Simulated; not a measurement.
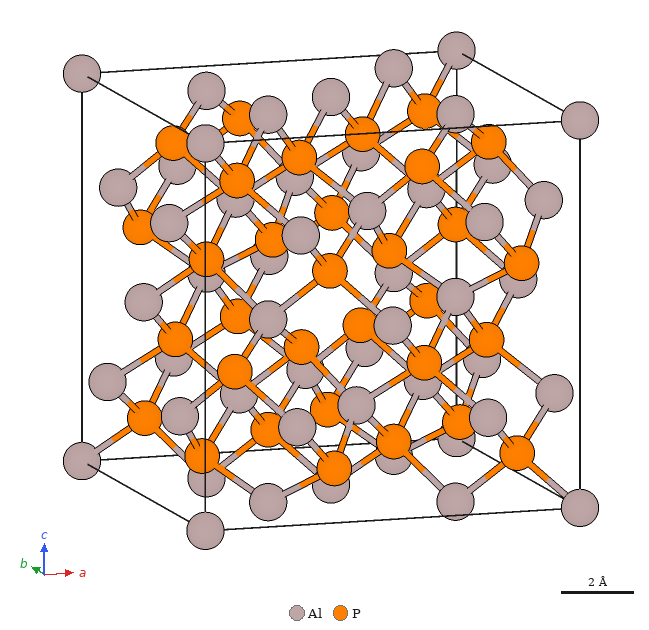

Structure drawing (ball-and-stick), viewed slightly off an axis. The lines enclose the conventional unit cell; boundary atoms appear with their images.

The cell is given by a = 11.014 Å, b = 11.014 Å, c = 11.014 Å, α = 90.00°, β = 90.00°, γ = 90.00°.

Bonds shown: Al–P up to 2.96 Å (cut-off distances).

The composition is Al₇P₈.

### What kind of lattice is this?

Face-centred cubic.

### What is the coordination of Al?

Each Al has four P in a distorted tetrahedral arrangement at about 2.4 to 2.5 Å.

### What kind of network do the bonds form?

The bonds build a three-dimensional framework.

It goes back to a structure as deposited in the Crystallography Open Database. Later steps of the study changed the cell or its atoms. The program was used for an electronic-structure calculation on it.

Run time: the PBE path search behind this (15 atoms in its input) took 36 min (wall time) on 4 threads of Arm Neoverse N1, with a peak memory of 2.3 GiB. The host was shared, so the time is rough. The program was a development build.
